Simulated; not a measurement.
# Zn₄Te₄C: geometry relaxation (part 1 of 4)

Zn₄Te₄C (slab, 9 atoms in the cell), computed with DFT PBE, scalar-relativistic, plane waves, PAW, spin-polarised.

The structure derives from an entry of the Crystallography Open Database. The input holds or restrains some coordinates. Forces given for the steps count only the free coordinates. It belongs to a series of runs on one base structure; here: C put at a top Te site. Figures and captions count atoms from 1; the log counts them from 0 in places.

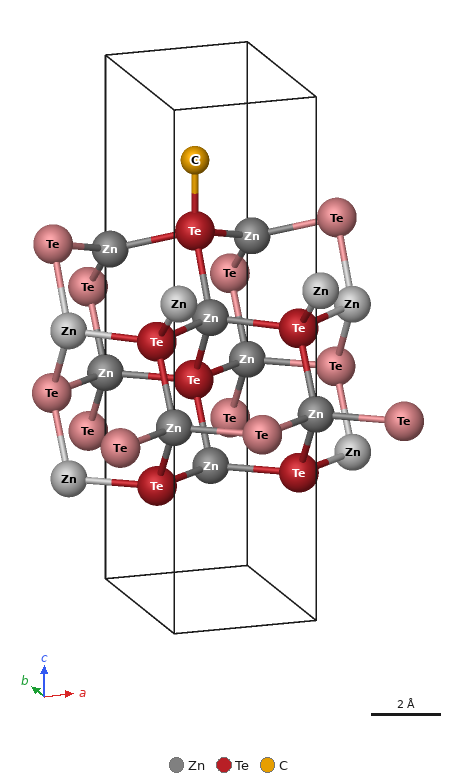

*The input geometry (ball-and-stick view of the cell of the calculation, with the vacuum cut short, seen slightly off an axis; neighbours outside the cell are drawn fainter). An atom can appear more than once, as a periodic image.*

Input file
```yaml
crystal:
  lattice:
    - [4.3703742229, 0.0, 0.0]
    - [0.0, 6.1806424986, 0.0]
    - [0.0, 0.0, 25.5555613343]
  atoms:
    - { symbol: Zn, position: [0.5, 0.5, 0.3326086205] }
    - { symbol: Te, position: [0.0, 0.25, 0.3326086205] }
    - { symbol: Zn, position: [0.0, 0.0, 0.4181159229] }
    - { symbol: Te, position: [0.5, 0.75, 0.4181159229] }
    - { symbol: Zn, position: [0.5, 0.5033985666, 0.5078327241] }
    - { symbol: Te, position: [0.0, 0.2546104705, 0.5034390744] }
    - { symbol: Zn, position: [0.0, -0.0672279163, 0.5689604815] }
    - { symbol: Te, position: [0.5, 0.7302426372, 0.595925013] }
    - { symbol: C, position: [0.5, 0.7302426372, 0.6796641245], spin: 2.0 }
basis:
  ecutwfc: 420
kpoints:
  mp_grid: { grid: [6, 5, 1] }
hamiltonian:
  xc: pbe
scf:
  occupations: { method: gaussian, width: 0.05 }
output:
  forces: true
  eigenvalues: true
  populations: true
  write_density: true
  write_potential: true
  elf: true
  volumetric_format: npy
magnetization:
  spin_polarized: true
relax:
  adjacent_minimum: "off"
  f_tol: 0.03
  max_steps: 70
  constraints: [{ sites: [0, 1, 2, 3] }]
efield:
  axis: 3
  dipole_correction: true
  ramp_width: 0.04
```

Run on 4 threads of Arm Neoverse V1, 24 GiB of memory available, shared host.

Command:
```bash
dft run input.yaml --threads 4 --pin off --max-ram 10240MiB --backend cpu --events-out ev --progress --plain --runs-dir out
```

Log
```
Engine: dft, aarch64-unknown-linux-gnu
Pseudopotentials: kind: paw
Pseudopotential: Zn, paw, valence charge 12, recommended cutoff 420 eV (normal), Zn.paw
Pseudopotential: Te, paw, valence charge 16, recommended cutoff 420 eV (normal), Te.paw
Pseudopotential: C, paw, valence charge 4, recommended cutoff 420 eV (normal), C.paw
Functional definition: PBE
  parameter kappa = 0.804
  parameter beta = 0.06672455060314922
  exchange = pbe_x(kappa = kappa, mu = beta*pi^2/3)
  correlation = pbe_c(beta = beta)
Crystal: 9 atoms, lattice volume = 690.300 Å³
Basis set: ecut = 420 eV, 13479 PW (Γ), exchange–correlation on 60×90×360 points (8 copies of the dense FFT grid, shifted against one another)
Bands: 71, of which v1, the nominal top of the filled ones, is band 58 counted from 1 (57 counted from 0)
Symmetry: 2 space group operations
k-points: 12 of 30 (time reversal used)
Non-local potential: Zn, projectors of the file, l = 0: 2, l = 1: 2, l = 2: 3, l = 3: 1
Non-local potential: Te, projectors of the file, l = 0: 2, l = 1: 2, l = 2: 2, l = 3: 2
Non-local potential: C, projectors of the file, l = 0: 2, l = 1: 2, l = 2: 1
PAW form: soft (Blöchl's): semilocal exchange-correlation on the pseudo side does not see the compensation charge
PAW one-centre angular grid: Zn, 590 points (default); XC on 64 Gauss nodes
PAW one-centre angular grid: Te, 590 points (default); XC on 64 Gauss nodes
PAW one-centre angular grid: C, 110 points (default); XC on 64 Gauss nodes
Initial density: superposition of atomic densities (neutral atoms: chi_scale 0, normalization atom)
Starting moments: Σ|m| = 2 μB on 1 of 9 sites
Initial wavefunctions: pseudopotential atomic-orbital guess
Functional: x = pbe(κ = 0.804, μ = 0.2195149727645171), c = pbe(β = 0.06672455060314922)
SCF iter   1: F=—  HF=-41444.830751 eV  |F-HF|=—  |Δ(HF+E_count)|=         —  Δρ=1.29e-2 (↑1.29e-2 ↓1.27e-2)  dr2=1.28e1  dr2_m=1.36e-1  M=2.000 μB ∫|m|=2.166 μB  β_m=0.30  ethr=3.10e-3  p=0.000 e·Å  D=1.35e-6 V/Å  ΔV_dip=-0.00 eV  dr2_dipole=1.52e0  V_vac-E_F(+/−)=5.18/5.18 eV  ⟨swp⟩=11.5  Hψ=8619  notcnv=0  defer=15
efield: sawtooth ramp at fractional position 0.9861 (placed from the atoms, in the widest stretch of the axis that holds none; the zero of the levels goes with the place), width 0.0400; the density the first Hamiltonian is built on has a dipole p = 0.000 e·Å; the dipole correction subtracts the counter field D = 1.35e-6 V/Å, which shifts the + side's vacuum level by -0.00 eV against the − side's; the planar-averaged density in the ramp window peaks in size at 3.2e-6 e/Å³
preconditioner: auto → Resta (q_TF=auto, 2.027 Å⁻¹)  ε∞=2.9  [insulator: Δε(μ)=0.336 eV  Ē_g=8.825 eV  σ=0.050 eV  W_gap=1.00  n_scr=104 (ndim 8)  ℏωp=12.3 eV  f_vac=0.597  D(μ)=0.00/eV (n_scr^D=0)  ε∞_Penn≈2.9  vacuum switching on, ρ_ref=5.6e-3 e/Å³]
spin=Collinear: Resta preconditioning applied to the charge; magnetization (m = ρ↑ − ρ↓) channel mixes plain (no charge-response kernel on spin).
SCF iter   2: F=—  HF=-41443.390247 eV  |F-HF|=—  |Δ(HF+E_count)|=    1.44e0  Δρ=1.71e-2 (↑1.71e-2 ↓5.46e-3)  dr2=2.43e1  dr2_m=4.31e-1  M=1.085 μB ∫|m|=1.273 μB  β_m=0.30  ethr=3.10e-3  p=-0.487 e·Å  D=-1.28e-1 V/Å  ΔV_dip=3.26 eV  dr2_dipole=1.19e1  V_vac-E_F(+/−)=6.59/3.32 eV  ⟨swp⟩=3.7  Hψ=2938  notcnv=0  defer=151  κ⁻¹=1.0e0(r=1)
preconditioner: auto → LDOS  [metal: Δε(μ)=0.014 eV  Ē_g=9.391 eV  σ=0.050 eV  W_gap=0.15  n_scr=104 (ndim 8)  ℏωp=12.3 eV  f_vac=0.599  D(μ)=6.59/eV (n_scr^D=24)]
spin=Collinear: LDOS preconditioning applied to the charge; magnetization (m = ρ↑ − ρ↓) channel mixes plain (no charge-response kernel on spin).
SCF iter   3: F=—  HF=-41443.193191 eV  |F-HF|=—  |Δ(HF+E_count)|=   1.97e-1  Δρ=8.88e-3 (↑8.88e-3 ↓6.05e-3)  dr2=3.49e0  dr2_m=1.03e-1  M=2.000 μB ∫|m|=2.121 μB  β_m=1.00  ethr=3.10e-3  p=-0.153 e·Å  D=-4.00e-2 V/Å  ΔV_dip=1.02 eV  dr2_dipole=5.14e-1  V_vac-E_F(+/−)=5.62/4.60 eV  ⟨swp⟩=2.9  Hψ=2336  notcnv=0  defer=141  κ⁻¹=6.3e-3(r=2)
SCF iter   4: F=—  HF=-41442.669999 eV  |F-HF|=—  |Δ(HF+E_count)|=   5.23e-1  Δρ=3.00e-3 (↑3.00e-3 ↓2.18e-3)  dr2=1.65e-1  dr2_m=7.71e-3  M=1.944 μB ∫|m|=2.042 μB  β_m=0.30  ethr=3.01e-3  p=-0.294 e·Å  D=-7.70e-2 V/Å  ΔV_dip=1.97 eV  dr2_dipole=9.86e-3  V_vac-E_F(+/−)=5.92/3.95 eV  ⟨swp⟩=3.0  Hψ=2265  notcnv=0  defer=162  κ⁻¹=1.1e-3(r=3)
SCF iter   5: F=—  HF=-41442.663734 eV  |F-HF|=—  |Δ(HF+E_count)|=   6.27e-3  Δρ=1.84e-3 (↑1.84e-3 ↓1.30e-3)  dr2=4.56e-2  dr2_m=4.48e-3  M=1.934 μB ∫|m|=2.030 μB  β_m=0.30  ethr=1.43e-4  p=-0.298 e·Å  D=-7.81e-2 V/Å  ΔV_dip=2.00 eV  dr2_dipole=3.69e-3  V_vac-E_F(+/−)=5.90/3.90 eV  ⟨swp⟩=2.1  Hψ=2322  notcnv=0  defer=161  κ⁻¹=1.9e-4(r=4)
SCF iter   6: F=—  HF=-41442.671953 eV  |F-HF|=—  |Δ(HF+E_count)|=   8.22e-3  Δρ=8.60e-4 (↑8.60e-4 ↓7.83e-4)  dr2=1.58e-2  dr2_m=2.43e-3  M=1.935 μB ∫|m|=2.031 μB  β_m=0.30  ethr=3.93e-5  p=-0.289 e·Å  D=-7.58e-2 V/Å  ΔV_dip=1.94 eV  dr2_dipole=5.24e-3  V_vac-E_F(+/−)=5.86/3.92 eV  ⟨swp⟩=2.1  Hψ=2237  notcnv=0  defer=161  κ⁻¹=1.0e-5(r=5)
SCF iter   7: F=—  HF=-41442.675454 eV  |F-HF|=—  |Δ(HF+E_count)|=   3.50e-3  Δρ=5.45e-4 (↑4.88e-4 ↓5.45e-4)  dr2=2.27e-3  dr2_m=1.50e-3  M=1.933 μB ∫|m|=2.028 μB  β_m=0.30  ethr=1.36e-5  p=-0.293 e·Å  D=-7.68e-2 V/Å  ΔV_dip=1.96 eV  dr2_dipole=9.37e-4  V_vac-E_F(+/−)=5.85/3.89 eV  ⟨swp⟩=1.8  Hψ=1871  notcnv=0  defer=161  κ⁻¹=2.0e-6(r=6)
SCF iter   8: F=—  HF=-41442.677319 eV  |F-HF|=—  |Δ(HF+E_count)|=   1.86e-3  Δρ=4.41e-4 (↑3.55e-4 ↓4.41e-4)  dr2=9.68e-4  dr2_m=9.44e-4  M=1.933 μB ∫|m|=2.028 μB  β_m=0.30  ethr=1.95e-6  p=-0.295 e·Å  D=-7.72e-2 V/Å  ΔV_dip=1.97 eV  dr2_dipole=4.79e-4  V_vac-E_F(+/−)=5.85/3.87 eV  ⟨swp⟩=2.0  Hψ=2539  notcnv=0  defer=161  κ⁻¹=6.5e-7(r=7)
SCF iter   9: F=—  HF=-41442.678419 eV  |F-HF|=—  |Δ(HF+E_count)|=   1.10e-3  Δρ=3.29e-4 (↑3.13e-4 ↓3.29e-4)  dr2=7.95e-5  dr2_m=6.37e-4  M=1.933 μB ∫|m|=2.027 μB  β_m=0.30  ethr=8.34e-7  p=-0.299 e·Å  D=-7.83e-2 V/Å  ΔV_dip=2.00 eV  dr2_dipole=2.08e-5  V_vac-E_F(+/−)=5.85/3.84 eV  ⟨swp⟩=2.0  Hψ=2489  notcnv=0  defer=161  κ⁻¹=1.2e-7(r=8)
SCF iter  10: F=—  HF=-41442.679131 eV  |F-HF|=—  |Δ(HF+E_count)|=   7.12e-4  Δρ=2.61e-4 (↑2.56e-4 ↓2.61e-4)  dr2=7.58e-6  dr2_m=4.21e-4  M=1.933 μB ∫|m|=2.027 μB  β_m=0.30  ethr=1.94e-8  p=-0.300 e·Å  D=-7.88e-2 V/Å  ΔV_dip=2.01 eV  dr2_dipole=3.52e-7  V_vac-E_F(+/−)=5.85/3.83 eV  ⟨swp⟩=24.0  Hψ=20022  notcnv=0  κ⁻¹=5.9e-8(r=8)
SCF iter  11: F=—  HF=-41442.679565 eV  |F-HF|=—  |Δ(HF+E_count)|=   4.34e-4  Δρ=2.12e-4 (↑2.12e-4 ↓2.10e-4)  dr2=6.93e-6  dr2_m=2.81e-4  M=1.933 μB ∫|m|=2.027 μB  β_m=1.20  ethr=6.53e-9  p=-0.301 e·Å  D=-7.89e-2 V/Å  ΔV_dip=2.02 eV  dr2_dipole=9.26e-7  V_vac-E_F(+/−)=5.85/3.83 eV  ⟨swp⟩=16.1  Hψ=17248  notcnv=0
Mixer restart at iter 11: flushing history
spin-set hold released at iteration 11 (site moments contracting): the magnetisation degrees of freedom join the quasi-Newton model from the next iteration; the mixer history was flushed
SCF iter  12: F=—  HF=-41442.680250 eV  |F-HF|=—  |Δ(HF+E_count)|=   6.85e-4  Δρ=7.46e-5 (↑7.46e-5 ↓6.78e-5)  dr2=6.15e-5  dr2_m=2.59e-5  M=1.933 μB ∫|m|=2.026 μB  β_m=0.36  ethr=5.98e-9  p=-0.301 e·Å  D=-7.89e-2 V/Å  ΔV_dip=2.02 eV  dr2_dipole=1.02e-5  V_vac-E_F(+/−)=5.85/3.83 eV  ⟨swp⟩=16.8  Hψ=18314  notcnv=0
density mixer auto → msr1: a metal under ldos (density of states about μ 0.35 of a free-electron gas's, 104 screened modes)
SCF iter  13: F=—  HF=-41442.680287 eV  |F-HF|=—  |Δ(HF+E_count)|=   3.66e-5  Δρ=5.44e-5 (↑5.44e-5 ↓4.83e-5)  dr2=3.62e-5  dr2_m=1.34e-5  M=1.933 μB ∫|m|=2.026 μB  β_m=0.68  ethr=5.98e-9  p=-0.301 e·Å  D=-7.89e-2 V/Å  ΔV_dip=2.02 eV  dr2_dipole=8.59e-6  V_vac-E_F(+/−)=5.85/3.83 eV  ⟨swp⟩=2.5  Hψ=2465  notcnv=0
SCF iter  14: F=—  HF=-41442.680324 eV  |F-HF|=—  |Δ(HF+E_count)|=   3.70e-5  Δρ=1.65e-5 (↑1.44e-5 ↓1.65e-5)  dr2=1.02e-5  dr2_m=8.57e-7  M=1.933 μB ∫|m|=2.025 μB  β_m=0.69  ethr=5.98e-9  p=-0.301 e·Å  D=-7.88e-2 V/Å  ΔV_dip=2.01 eV  dr2_dipole=2.59e-6  V_vac-E_F(+/−)=5.85/3.83 eV  ⟨swp⟩=14.6  Hψ=15147  notcnv=0
SCF iter  15: F=-41442.680325 eV  HF=-41442.680327 eV  |F-HF|=1.37e-6  |Δ(HF+E_count)|=   2.63e-6  Δρ=6.84e-6 (↑5.12e-6 ↓6.84e-6)  dr2=1.91e-6  dr2_m=1.01e-7  M=1.933 μB ∫|m|=2.025 μB  ethr=5.98e-9  p=-0.301 e·Å  D=-7.88e-2 V/Å  ΔV_dip=2.01 eV  dr2_dipole=6.39e-7  V_vac-E_F(+/−)=5.85/3.83 eV  ⟨swp⟩=13.8  Hψ=14142  notcnv=0
SCF 1 converged in 15 iterations: F = -41442.680325 eV  dr2 = 1.91e-6
  greatest PAW one-centre occupation: 0.998 electrons in one spin orbital (limit 2), on the Te atom at site 7 (counted from 0), in its partial waves of l = 2
relax step   1: F+E_penalty+E_count = -41442.68032517 eV  Δ(F+E_penalty+E_count) = +0.000e0 eV  max|allowed force component| = 3.491e-1 eV/Å  Δτ_max = 0.0000 Å  (15 SCF iters, dr2 threshold 2.25e-5 eV, accepted)
Initial density: handed on by an earlier stage of this run
Starting moments: Σ|m| = 2 μB on 1 of 9 sites; this step starts from the density that it was given
Initial wavefunctions: those handed on with the density
iter 1 solved again at ethr=2.33e-5 eV; its pass at ethr=3.10e-3 eV (dr2=2.70e-2 eV) is discarded
SCF iter   1: F=—  HF=-41442.714092 eV  |F-HF|=—  |Δ(HF+E_count)|=         —  Δρ=1.87e-3 (↑1.87e-3 ↓1.54e-3)  dr2=2.71e-2  dr2_m=1.22e-2  M=1.932 μB ∫|m|=2.029 μB  β_m=1.20  ethr=2.33e-5  p=-0.301 e·Å  D=-7.88e-2 V/Å  ΔV_dip=2.01 eV  dr2_dipole=7.93e-4  V_vac-E_F(+/−)=5.80/3.78 eV  ⟨swp⟩=1.9  Hψ=6635  notcnv=0  defer=153
efield: sawtooth ramp at fractional position 0.9861 (handed on by an earlier solve), width 0.0400; the density the first Hamiltonian is built on has a dipole p = -0.301 e·Å; the dipole correction subtracts the counter field D = -7.88e-2 V/Å, which shifts the + side's vacuum level by +2.01 eV against the − side's; the planar-averaged density in the ramp window peaks in size at 2.1e-6 e/Å³
preconditioner: auto → LDOS  [metal: Δε(μ)=0.028 eV  Ē_g=9.450 eV  σ=0.050 eV  W_gap=0.29  n_scr=104 (ndim 8)  ℏωp=12.3 eV  f_vac=0.604  D(μ)=1.51/eV (n_scr^D=4)]
spin=Collinear: LDOS preconditioning applied to the charge; magnetization (m = ρ↑ − ρ↓) channel mixes plain (no charge-response kernel on spin).
SCF iter   2: F=—  HF=-41442.736984 eV  |F-HF|=—  |Δ(HF+E_count)|=   2.29e-2  Δρ=8.20e-4 (↑6.32e-4 ↓8.20e-4)  dr2=1.11e-2  dr2_m=4.19e-4  M=1.932 μB ∫|m|=2.028 μB  β_m=0.34  ethr=2.33e-5  p=-0.300 e·Å  D=-7.87e-2 V/Å  ΔV_dip=2.01 eV  dr2_dipole=1.38e-5  V_vac-E_F(+/−)=5.80/3.79 eV  ⟨swp⟩=2.1  Hψ=2617  notcnv=0  defer=153
density mixer auto → msr1: a metal under ldos (density of states about μ 0.36 of a free-electron gas's, 104 screened modes)
SCF iter   3: F=—  HF=-41442.735988 eV  |F-HF|=—  |Δ(HF+E_count)|=   9.96e-4  Δρ=5.93e-4 (↑3.87e-4 ↓5.93e-4)  dr2=3.66e-3  dr2_m=5.68e-4  M=1.932 μB ∫|m|=2.028 μB  β_m=0.62  ethr=9.55e-6  p=-0.302 e·Å  D=-7.92e-2 V/Å  ΔV_dip=2.02 eV  dr2_dipole=8.10e-5  V_vac-E_F(+/−)=5.81/3.79 eV  ⟨swp⟩=2.0  Hψ=2136  notcnv=0  defer=153
SCF iter   4: F=—  HF=-41442.737695 eV  |F-HF|=—  |Δ(HF+E_count)|=   1.71e-3  Δρ=1.22e-4 (↑1.08e-4 ↓1.22e-4)  dr2=2.48e-4  dr2_m=3.18e-5  M=1.931 μB ∫|m|=2.026 μB  β_m=0.64  ethr=3.15e-6  p=-0.306 e·Å  D=-8.02e-2 V/Å  ΔV_dip=2.05 eV  dr2_dipole=1.86e-5  V_vac-E_F(+/−)=5.83/3.78 eV  ⟨swp⟩=2.0  Hψ=2581  notcnv=0  defer=153
SCF iter   5: F=—  HF=-41442.737777 eV  |F-HF|=—  |Δ(HF+E_count)|=   8.27e-5  Δρ=5.98e-5 (↑5.98e-5 ↓5.40e-5)  dr2=5.49e-5  dr2_m=6.21e-6  M=1.931 μB ∫|m|=2.026 μB  β_m=0.57  ethr=2.14e-7  p=-0.307 e·Å  D=-8.04e-2 V/Å  ΔV_dip=2.06 eV  dr2_dipole=5.30e-6  V_vac-E_F(+/−)=5.84/3.78 eV  ⟨swp⟩=2.0  Hψ=2489  notcnv=0  defer=153
SCF iter   6: F=—  HF=-41442.737778 eV  |F-HF|=—  |Δ(HF+E_count)|=   9.63e-7  Δρ=2.61e-5 (↑2.61e-5 ↓2.04e-5)  dr2=9.69e-6  dr2_m=1.97e-6  M=1.931 μB ∫|m|=2.026 μB  β_m=0.65  ethr=4.73e-8  p=-0.307 e·Å  D=-8.05e-2 V/Å  ΔV_dip=2.06 eV  dr2_dipole=3.22e-6  V_vac-E_F(+/−)=5.84/3.78 eV  ⟨swp⟩=2.0  Hψ=2373  notcnv=0  defer=153
iter 7 did not close the SCF: its close was put off for a magnetic moment that had not settled (scf_convergence_deferred on its scf_iter line)
SCF iter   7: F=-41442.737780 eV  HF=-41442.737784 eV  |F-HF|=3.87e-6  |Δ(HF+E_count)|=   5.93e-6  Δρ=1.01e-5 (↑1.01e-5 ↓7.50e-6)  dr2=4.03e-6  dr2_m=2.60e-7  M=1.930 μB ∫|m|=2.025 μB  β_m=0.61  ethr=6.57e-9  p=-0.307 e·Å  D=-8.06e-2 V/Å  ΔV_dip=2.06 eV  dr2_dipole=1.12e-6  V_vac-E_F(+/−)=5.84/3.78 eV  ⟨swp⟩=20.0  Hψ=15523  notcnv=0
SCF iter   8: F=-41442.737784 eV  HF=-41442.737785 eV  |F-HF|=4.95e-7  |Δ(HF+E_count)|=   2.60e-7  Δρ=4.03e-6 (↑2.40e-6 ↓4.03e-6)  dr2=6.36e-7  dr2_m=3.32e-8  M=1.930 μB ∫|m|=2.025 μB  ethr=3.48e-9  p=-0.308 e·Å  D=-8.06e-2 V/Å  ΔV_dip=2.06 eV  dr2_dipole=2.96e-7  V_vac-E_F(+/−)=5.84/3.78 eV  ⟨swp⟩=9.9  Hψ=12947  notcnv=0
SCF 2 converged in 8 iterations: F = -41442.737784 eV  dr2 = 6.36e-7
[... from here on the iterations of each SCF are left out, up to the last one ...]
relax step   2: F+E_penalty+E_count = -41442.73778412 eV  Δ(F+E_penalty+E_count) = -5.746e-2 eV  max|allowed force component| = 1.477e-1 eV/Å  Δτ_max = 0.1376 Å  (8 SCF iters, dr2 threshold 7.62e-6 eV, accepted)
[... from here on the SCF iterations and repeated set-up lines of each step are left out, up to the last step ...]
SCF 3 converged in 10 iterations: F = -41442.773116 eV  dr2 = 5.55e-8
relax step   3: F+E_penalty+E_count = -41442.77311584 eV  Δ(F+E_penalty+E_count) = -3.533e-2 eV  max|allowed force component| = 1.465e-1 eV/Å  Δτ_max = 0.2000 Å  (10 SCF iters, dr2 threshold 1.36e-6 eV, accepted)
SCF 4 converged in 9 iterations: F = -41442.807051 eV  dr2 = 3.24e-7
relax step   4: F+E_penalty+E_count = -41442.80705052 eV  Δ(F+E_penalty+E_count) = -3.393e-2 eV  max|allowed force component| = 1.527e-1 eV/Å  Δτ_max = 0.1913 Å  (9 SCF iters, dr2 threshold 3.84e-6 eV, accepted)
SCF 5 converged in 7 iterations: F = -41442.836757 eV  dr2 = 1.22e-5
```

The PBE relaxation behind this (9 atoms in its input) needed 23 min on 4 threads of Arm Neoverse V1. The machine was shared, so the time is rough. The program was a development build.
